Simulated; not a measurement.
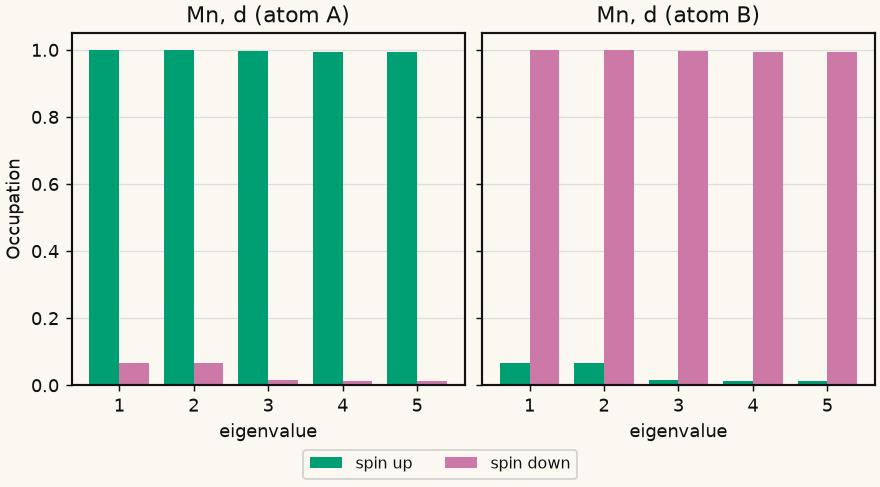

Eigenvalues of the local occupation matrix of the d shell, one panel for each unlike atom (Löwdin-orthogonalised atomic projectors).

Calculation on MnCO₃, space group R-3c, 20 atoms in the cell.

Computed with an electronic-structure code: DFT with PBE, PAW plane waves, U = 7.61 eV, J = 0.58 eV on Mn d, spin-polarised, 5×3×5 k mesh, 420 eV cutoff.

### How many states of the shell are filled, counting eigenvalues over 0.6?

Counting eigenvalues over 0.6 as filled, Mn (atom A) has 5 filled d states (d⁵), 5 up and 0 down, high spin; the eigenvalues sum to 5.2; Mn (atom B) has 5 filled d states (d⁵), 0 up and 5 down, high spin; the eigenvalues sum to 5.2. The small eigenvalues come from mixing with neighbours' orbitals.

The atoms aren't at rest in this cell (largest force 0.6 eV/Å), so the relaxed material can differ. The cell is at 12 GPa in this functional.

Time and hardware: the run behind this (20 atoms in its input) took 57 s on 4 threads (processor not recorded). The program was a development build.
